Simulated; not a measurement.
# Ti: geometry relaxation (part 3 of 3)

Ti (slab, 16 atoms in the cell); DFT PBE+D3(BJ), scalar-relativistic, plane waves, PAW, no spin polarisation; cutoff 420 eV, 4×4×1 k-mesh, Gaussian smearing of 0.1 eV. The structure derives from an entry of the Crystallography Open Database. The input holds or restrains some coordinates. It belongs to a series of runs on one base structure; here: clean slab, lower planes held.

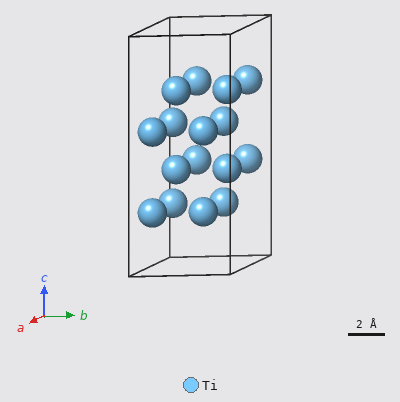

**Figure 1.** The geometry at step 4 of the log (spheres-only view of the cell of the calculation, with the vacuum cut short, seen slightly off an axis).

### Input file
```yaml
crystal:
  lattice:
    - [5.7729299511, 0.0, 0.0]
    - [-2.8864649755, 4.9995039919, 0.0]
    - [0.0, 0.0, 22.8611234731]
  atoms:
    - { symbol: Ti, position: [0.3333333333, 0.1666666667, 0.3499390574] }
    - { symbol: Ti, position: [0.3333333333, 0.6666666667, 0.3499390574] }
    - { symbol: Ti, position: [0.8333333333, 0.1666666667, 0.3499390574] }
    - { symbol: Ti, position: [0.8333333333, 0.6666666667, 0.3499390574] }
    - { symbol: Ti, position: [0.1666666667, 0.3333333333, 0.4499796858] }
    - { symbol: Ti, position: [0.1666666667, 0.8333333333, 0.4499796858] }
    - { symbol: Ti, position: [0.6666666667, 0.3333333333, 0.4499796858] }
    - { symbol: Ti, position: [0.6666666667, 0.8333333333, 0.4499796858] }
    - { symbol: Ti, position: [0.3333333333, 0.1666666667, 0.5500203142] }
    - { symbol: Ti, position: [0.3333333333, 0.6666666667, 0.5500203142] }
    - { symbol: Ti, position: [0.8333333333, 0.1666666667, 0.5500203142] }
    - { symbol: Ti, position: [0.8333333333, 0.6666666667, 0.5500203142] }
    - { symbol: Ti, position: [0.1666666667, 0.3333333333, 0.6500609426] }
    - { symbol: Ti, position: [0.1666666667, 0.8333333333, 0.6500609426] }
    - { symbol: Ti, position: [0.6666666667, 0.3333333333, 0.6500609426] }
    - { symbol: Ti, position: [0.6666666667, 0.8333333333, 0.6500609426] }
basis:
  ecutwfc: 420
kpoints:
  mp_grid: { grid: [4, 4, 1] }
hamiltonian:
  xc: pbe
  dispersion: d3bj
scf:
  occupations: { method: gaussian, width: 0.1 }
output:
  forces: true
  eigenvalues: true
  write_density: true
  write_potential: true
  elf: true
  volumetric_format: npy
relax:
  adjacent_minimum: "off"
  f_tol: 0.03
  max_steps: 70
  constraints: [{ sites: [0, 1, 2, 3, 4, 5, 6, 7] }]
efield:
  axis: 3
  dipole_correction: true
  ramp_width: 0.04
```

Run as:
```bash
dft run input.yaml --threads 8 --pin off --max-ram 20480MiB --backend cpu --events-out ev --progress --plain --runs-dir out
```

### Key numbers

```tsv
quantity	value
outcome	converged under the restraints of the input
electrons treated	192
free energy	−39994.7704 eV
work function, top face	4.49 eV
work function, bottom face	4.54 eV
Fermi energy	3.133 eV
gap on the k-point mesh	none (metallic)
final volume	659.81 Å³
work function (upper face)	4.49 eV
largest force (length of the vector) at the end, held atoms and coordinates included	0.492 eV/Å
hardware	8 threads of Intel Xeon @ 2.50GHz (Skylake/Cascade Lake), 189 GiB of memory available, shared host
wall time	31 s (CPU time 3.5 min)
peak memory	1.5 GiB
```

### Remarks

Warnings of the run: the exchange-correlation potential is rough where the density is thin.
